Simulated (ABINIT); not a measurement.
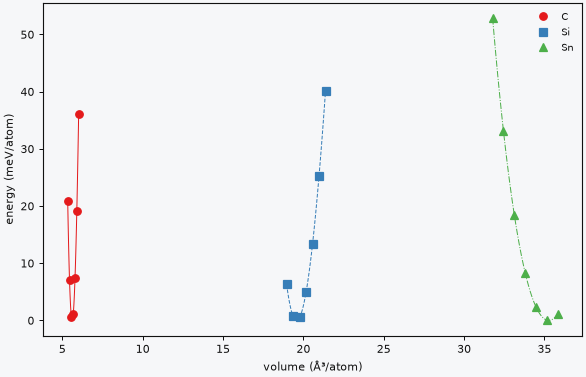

Plotted: energy against volume, with one curve for each element, for C, Si and Sn (all in space group Fd-3m (No. 227)).

Method: plane-wave DFT, no spin polarisation; energies at scaled volumes of the given cell, shape and fractions fixed, counted from the fit's minimum, third-order Birch-Murnaghan fit (ABINIT 10.8.3). Level: revPBE with D3(BJ).

```
       setting             value
   occupations       Fermi–Dirac
smearing width           0.05 eV
    potentials  JTH PAW PBE v2.0
```

Settings that differ: C: wave cutoff 544 eV, k mesh 13×13×13; Si: wave cutoff 408 eV, k mesh 8×8×8; Sn: wave cutoff 408 eV, k mesh 7×7×7.

Give the values behind the plot as a table.

C:
```json
{"volume (Å³/atom)": "5.3315", "energy (meV/atom)": "20.88"}
{"volume (Å³/atom)": "5.4450", "energy (meV/atom)": "6.98"}
{"volume (Å³/atom)": "5.5584", "energy (meV/atom)": "0.59"}
{"volume (Å³/atom)": "5.6718", "energy (meV/atom)": "1.11"}
{"volume (Å³/atom)": "5.7853", "energy (meV/atom)": "7.36"}
{"volume (Å³/atom)": "5.8987", "energy (meV/atom)": "19.14"}
{"volume (Å³/atom)": "6.0122", "energy (meV/atom)": "36.12"}
```

Si:
```json
{"volume (Å³/atom)": "18.95", "energy (meV/atom)": "6.31"}
{"volume (Å³/atom)": "19.36", "energy (meV/atom)": "0.78"}
{"volume (Å³/atom)": "19.76", "energy (meV/atom)": "0.51"}
{"volume (Å³/atom)": "20.16", "energy (meV/atom)": "4.90"}
{"volume (Å³/atom)": "20.57", "energy (meV/atom)": "13.37"}
{"volume (Å³/atom)": "20.97", "energy (meV/atom)": "25.29"}
{"volume (Å³/atom)": "21.37", "energy (meV/atom)": "40.08"}
```

Sn:
```json
{"volume (Å³/atom)": "31.77", "energy (meV/atom)": "52.85"}
{"volume (Å³/atom)": "32.45", "energy (meV/atom)": "33.07"}
{"volume (Å³/atom)": "33.13", "energy (meV/atom)": "18.39"}
{"volume (Å³/atom)": "33.80", "energy (meV/atom)": "8.31"}
{"volume (Å³/atom)": "34.48", "energy (meV/atom)": "2.30"}
{"volume (Å³/atom)": "35.16", "energy (meV/atom)": "0.05"}
{"volume (Å³/atom)": "35.83", "energy (meV/atom)": "1.11"}
```

Note: pressures at fixed basis lie under the slope of the energies; the cutoff is too low for a sound stress, which is left out (Sn).

Run times: 3 timed runs behind this (revPBE+D3(BJ) equation of state; inputs of 2 atoms) took 34 s to 1.7 min of wall time each, on one thread of Arm Neoverse V1. Launch command: `abinit run.abi > log 2>&1`. The hosts were shared with other jobs, which can slow a run.
